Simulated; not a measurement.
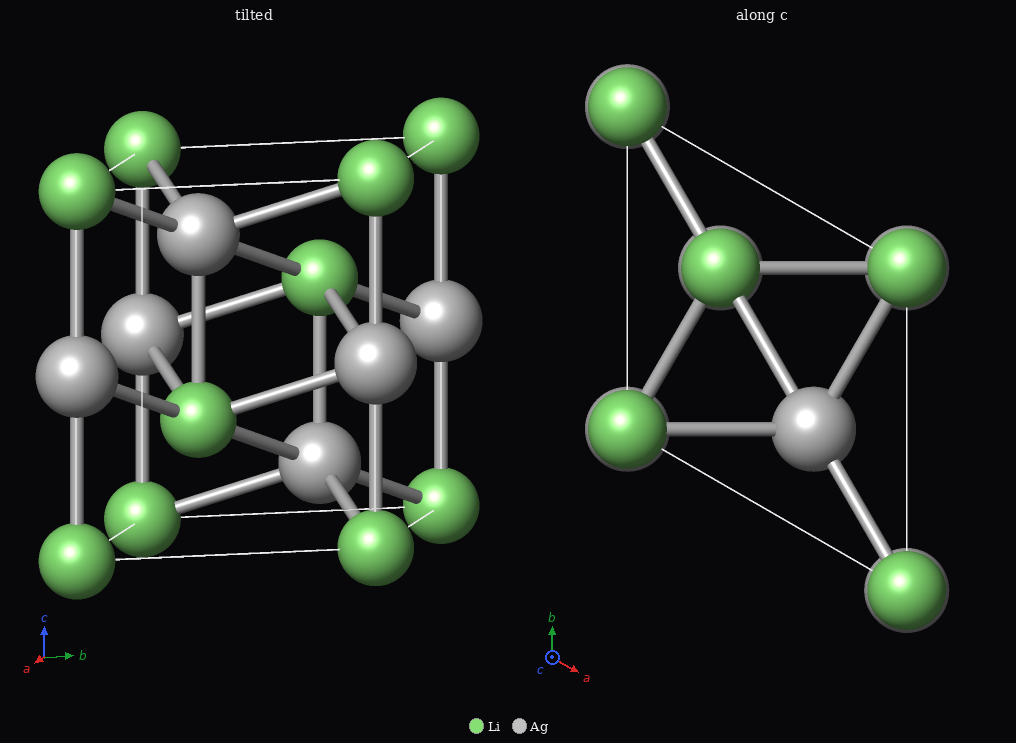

Ball-and-stick drawing of the structure, looking slightly off an axis and along the c axis. The lines enclose the conventional unit cell; boundary atoms appear with their images. Cell: a = 4.525 Å, b = 4.525 Å, c = 5.377 Å, α = 90.00°, β = 90.00°, γ = 120.00°.

- The structure is one of LiAg.
- It is rhombohedral (trigonal R), space group R-3m (No. 166).
- The cell holds 6 atoms (3 Li, 3 Ag), Z = 3.
- The neighbours of Li are eight Ag in a cubic arrangement at about 2.7 to 2.8 Å. Each Ag has eight Li in a cubic arrangement at about 2.7 to 2.8 Å. Some metal-metal contacts may not be counted.
- The bonds build a three-dimensional framework.

The structure comes from a structure as deposited in the Crystallography Open Database. The cell was then strained or its atoms displaced on purpose. It was the input of a calculation with the program.

At this level of theory the cell isn't at rest (stretched, at -5 GPa), so its distances can differ from those at equilibrium, the more so the softer the solid.

The run behind this (2 atoms in its input) needed 15 s of wall time on one thread of Intel Xeon 6975P-C (Granite Rapids), with a peak memory of 0.54 GiB. The host was shared, and the program was a development build.
